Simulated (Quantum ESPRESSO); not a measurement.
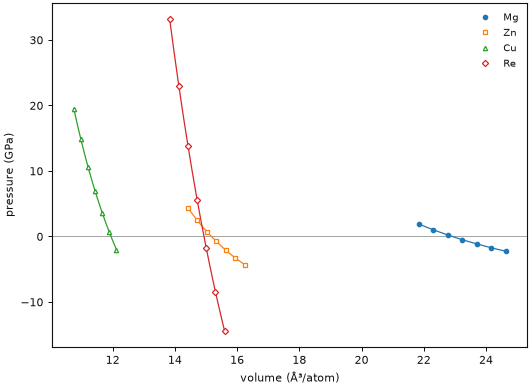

The figure shows the pressure against volume, with one curve for each element, for Cu, Mg, Re and Zn (all in space group P6_3/mmc (No. 194)).

Calculation (Quantum ESPRESSO 7.5): plane-wave DFT, no spin polarisation; energies at scaled volumes of the given cell, shape and fractions fixed, counted from the fit's minimum, third-order Birch-Murnaghan fit. Level: PBE.

| setting | value |
| --- | --- |
| occupations | Fermi–Dirac |
| smearing width | 0.05 eV |
| potentials | SSSP 1.3 efficiency PBE |
| wave cutoff | 748.3 eV |
| density cutoff | 5987 eV |

Settings that differ: Mg: k mesh 10×10×5; Zn: k mesh 11×11×6; Cu: k mesh 12×12×7; Re: k mesh 11×11×6.

> Order the curves by fitted equilibrium volume, smallest first.

Cu 11.992, Re 14.954, Zn 15.213, Mg 22.914 Å³/atom.

> Order the curves by fitted bulk modulus, smallest first.

Mg 36.0, Zn 74.2, Cu 139.9, Re 363.9 GPa.

Caveats: the atomic fractions, and in a volume scan the shape, are frozen while scaling, which makes layered, chain and framework solids too stiff.

The computed values:

Mg:
| volume (Å³/atom) | pressure (GPa) |
| --- | --- |
| 21.84 | 1.90 |
| 22.31 | 1.02 |
| 22.77 | 0.23 |
| 23.24 | −0.49 |
| 23.70 | −1.13 |
| 24.17 | −1.72 |
| 24.63 | −2.24 |

Zn:
| volume (Å³/atom) | pressure (GPa) |
| --- | --- |
| 14.41 | 4.42 |
| 14.72 | 2.48 |
| 15.02 | 0.76 |
| 15.33 | −0.75 |
| 15.64 | −2.10 |
| 15.94 | −3.28 |
| 16.25 | −4.31 |

Cu:
| volume (Å³/atom) | pressure (GPa) |
| --- | --- |
| 10.75 | 19.49 |
| 10.98 | 14.81 |
| 11.21 | 10.62 |
| 11.44 | 6.91 |
| 11.66 | 3.60 |
| 11.89 | 0.63 |
| 12.12 | −1.99 |

Re:
| volume (Å³/atom) | pressure (GPa) |
| --- | --- |
| 13.83 | 33.19 |
| 14.13 | 23.00 |
| 14.42 | 13.84 |
| 14.71 | 5.60 |
| 15.01 | −1.80 |
| 15.30 | −8.45 |
| 15.60 | −14.42 |

Timing: 4 timed runs behind this (PBE equation of state; inputs of 2 atoms) took 50 s to 4.5 min of wall time each, on one thread of various AMD EPYC, Arm Neoverse and Intel Xeon processors. Launch command: `OMP_NUM_THREADS=1 pw.x -in pw.in > pw.out`. The hosts were shared with other jobs.
